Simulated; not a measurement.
## Cu15O8 (charge −1): geometry relaxation (part 4 of 4)

The same run, continued: Cu15O8 (defect cell, 23 atoms in the cell, total charge −1); DFT PBE, scalar-relativistic, plane waves, PAW, spin-polarised; cutoff 420 eV, 3×3×3 k-mesh, Gaussian smearing of 0.02 eV, collinear spins. The structure derives from a Materials Project entry. It belongs to a series of runs on one base structure; here: Cu vacancy (site c), charge -1, atoms relaxed at the host's cell.

Geometry of the input (Å; fractional positions):
```
-4.2982  4.2982  4.2982
4.2982  -4.2982  4.2982
4.2982  4.2982  -4.2982
Cu -0.0004  -0.0006  0.2495
Cu -0.0003  0.4995  0.7497
Cu 0.4997  -0.0005  0.7497
Cu 0.2568  0.4996  0.4983
Cu 0.7552  0.0107  0.5052
Cu 0.7424  0.4994  0.0010
Cu 0.2442  -0.0117  -0.0059
Cu 0.4996  0.2568  0.4982
Cu 0.0108  0.7551  0.5052
Cu -0.0114  0.2439  -0.0059
Cu 0.4997  0.7421  0.0011
Cu 0.7424  0.7423  0.7410
Cu 0.2569  0.2566  0.7582
Cu 0.2442  0.7551  0.2497
Cu 0.7552  0.2439  0.2497
O  0.4980  0.5022  0.4920
O  0.0042  0.0041  0.5053
O  -0.0049  0.4996  0.0008
O  0.4997  -0.0053  0.0008
O  -0.0049  -0.0051  -0.0062
O  0.4990  0.4931  0.0047
O  0.4997  0.0043  0.4986
O  0.0042  0.4995  0.4986
```

Trajectory as extended XYZ, continued:
```
23
Lattice="-4.2982 4.2982 4.2982 4.2982 -4.2982 4.2982 4.2982 4.2982 -4.2982" Properties=species:S:1:pos:R:3:forces:R:3 step=3 energy=-103896.85475
Cu    1.0706    1.0722   -1.0787    0.0010   0.0018   0.0022
Cu    5.3707    1.0735   -1.0769   -0.0008   0.0003  -0.0006
Cu    1.0706    5.3733   -1.0779    0.0020  -0.0016   0.0009
Cu    3.1730    1.0969    1.1197    0.0045   0.0008  -0.0034
Cu   -1.0176    5.3695    1.1320    0.0102   0.0031   0.0075
Cu   -1.0289    1.0496    5.3239   -0.0054  -0.0022  -0.0015
Cu   -1.1382    1.0762    1.0107   -0.0084  -0.0030  -0.0057
Cu    1.0958    3.1721    1.1234    0.0012   0.0078  -0.0105
Cu    5.3704   -1.0152    1.1320   -0.0006   0.0057   0.0064
Cu    1.0717   -1.1362    1.0111    0.0000  -0.0051  -0.0048
Cu    1.0457   -1.0243    5.3196    0.0101  -0.0185   0.0169
Cu    3.1721    3.1750    3.1966    0.0006  -0.0034  -0.0036
Cu    3.2692    3.2696   -1.0541   -0.0094  -0.0043   0.0005
Cu    3.2810   -1.1357    3.2241    0.0099  -0.0062  -0.0038
Cu   -1.1377    3.2838    3.2187   -0.0085   0.0062   0.0028
O     2.0746    2.0729    2.2200    0.0002   0.0031   0.0107
O     2.1758    2.1766   -2.1309   -0.0003  -0.0006  -0.0132
O     2.1763   -2.1702    2.1178    0.0002   0.0093   0.0001
O    -2.1760    2.1798    2.1152    0.0127   0.0022  -0.0022
O    -0.0333   -0.0303   -0.0234   -0.0005  -0.0004   0.0083
O     0.0670    0.0721    4.2217   -0.0012   0.0178  -0.0077
O     0.0218    4.2669    0.0283   -0.0180  -0.0013   0.0014
O     4.2659    0.0198    0.0263    0.0006  -0.0113  -0.0006
23
Lattice="-4.2982 4.2982 4.2982 4.2982 -4.2982 4.2982 4.2982 4.2982 -4.2982" Properties=species:S:1:pos:R:3:forces:R:3 step=4 energy=-103896.85475
Cu    1.0706    1.0722   -1.0787    0.0010   0.0018   0.0022
Cu    5.3707    1.0735   -1.0769   -0.0008   0.0002  -0.0006
Cu    1.0706    5.3733   -1.0779    0.0020  -0.0016   0.0009
Cu    3.1730    1.0969    1.1197    0.0044   0.0007  -0.0032
Cu   -1.0176    5.3695    1.1320    0.0102   0.0031   0.0074
Cu   -1.0289    1.0496    5.3239   -0.0053  -0.0021  -0.0016
Cu   -1.1382    1.0762    1.0107   -0.0083  -0.0030  -0.0056
Cu    1.0958    3.1721    1.1234    0.0012   0.0078  -0.0105
Cu    5.3704   -1.0152    1.1320   -0.0006   0.0056   0.0063
Cu    1.0717   -1.1362    1.0111    0.0000  -0.0050  -0.0047
Cu    1.0457   -1.0243    5.3196    0.0102  -0.0185   0.0169
Cu    3.1721    3.1750    3.1966    0.0006  -0.0035  -0.0035
Cu    3.2692    3.2696   -1.0541   -0.0093  -0.0042   0.0005
Cu    3.2810   -1.1357    3.2241    0.0099  -0.0062  -0.0038
Cu   -1.1377    3.2838    3.2187   -0.0084   0.0061   0.0028
O     2.0746    2.0729    2.2200    0.0005   0.0030   0.0106
O     2.1758    2.1766   -2.1309    0.0001  -0.0005  -0.0128
O     2.1763   -2.1702    2.1178    0.0005   0.0089   0.0000
O    -2.1760    2.1798    2.1152    0.0128   0.0022  -0.0022
O    -0.0333   -0.0303   -0.0234   -0.0008  -0.0002   0.0081
O     0.0670    0.0721    4.2217   -0.0018   0.0177  -0.0077
O     0.0218    4.2669    0.0283   -0.0180  -0.0013   0.0015
O     4.2659    0.0198    0.0263    0.0002  -0.0110  -0.0007
```

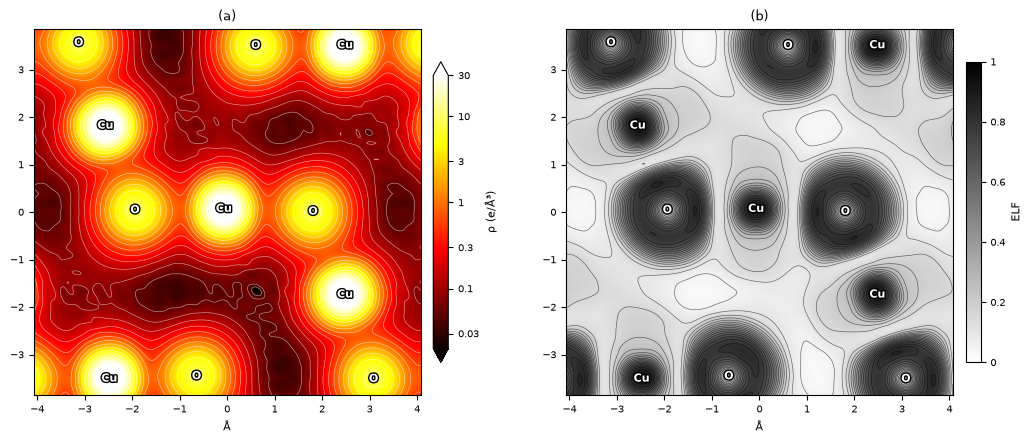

(a) valence charge density (pseudo); (b) electron localisation function on the (001) plane of the calculation cell. The section cuts through Cu and O sites. Cu–O (1.84 Å): ρ is about 0.86 e/Å³ halfway; the ELF is about 0.25 at the midpoint. Cu–O (1.87 Å): ρ is about 0.76 e/Å³ halfway; the ELF is about 0.25 at the midpoint. Away from the nuclei the density in this plane falls to 0.01 e/Å³ at its lowest. The strong features right at Cu lie inside the PAW spheres (semicore, d or f shells) and say nothing about bonding. In a PAW calculation such maps are meaningful between the atoms, not at the nuclei.

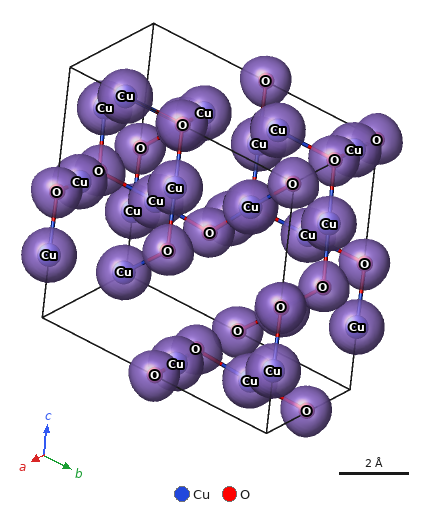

Isosurface of the valence electron density at 1 e/Å³ (purple), seen slightly off an axis. Sticks mark near contacts. The outline is the calculation cell. At this value the density breaks into separate islands; it holds about 80 % of the electrons treated as valence (semicore included). It is pinched off along the Cu–O (1.83 Å) and Cu–O (1.87 Å) contacts. On the grid the lowest density along these lines, outside the cores, is 0.86 e/Å³ (Cu–O, 1.83 Å) and 0.76 e/Å³ (Cu–O, 1.87 Å).

Results in brief:

```tsv
quantity	value
outcome	converged
electrons treated	334
free energy	−103896.8548 eV
Fermi energy	9.924 eV
gap on the k-point mesh	0.53 eV
net moment of the cell	0.00 μB
integrated absolute moment	0.00 μB
final volume	317.63 Å³
largest force (length of the vector) at the end	0.027 eV/Å
wall time	7.9 min (CPU time 30 min)
peak memory	2.3 GiB
```

Remarks:

The program warns: starting moments were lost or changed. Semilocal DFT without U tends to delocalise the d electrons of such compounds and to underestimate the gap.

Hardware: 4 threads of Intel Xeon at 2.7 GHz. The machine was shared, and the program was a development build.
